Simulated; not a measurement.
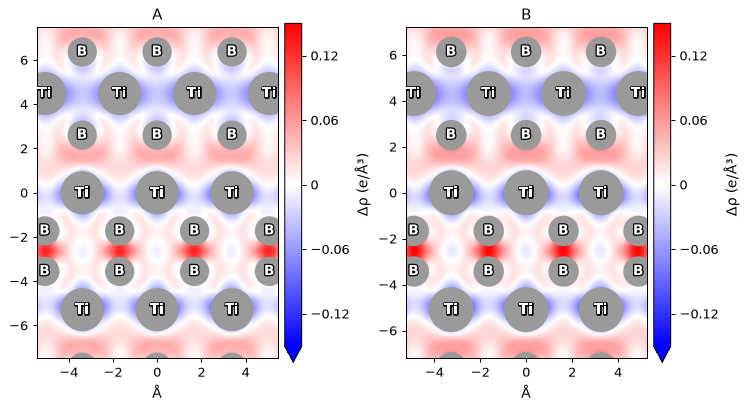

Ti₃B₄: deformation density on the (100) plane of the conventional cell at two volumes, with the same fractional coordinates and one colour scale. Grey discs cover the cores.

Space group Immm. The cell comes from a database of computed structures, not from a measurement.

Method: DFT PBE, scalar-relativistic, plane waves, PAW.

> Which panel is the larger cell, by how much, and what changes?

A is the larger cell: A has 112 % of the volume of B. From B to A, B–B goes from 1.77 to 1.83 Å, and Δρ at its midpoint from +0.15 to +0.13 e/Å³. The pressure is 1 GPa in B and −20 GPa in A. The rearranged charge is 0.14 e an atom in B and 0.14 e in A. The scaled cell isn't relaxed: forces reach 0.3 eV/Å.

Run times: 110 s (base cell) and 94 s (scaled cell), on 2 threads of Arm Neoverse N1, with other jobs on the host.
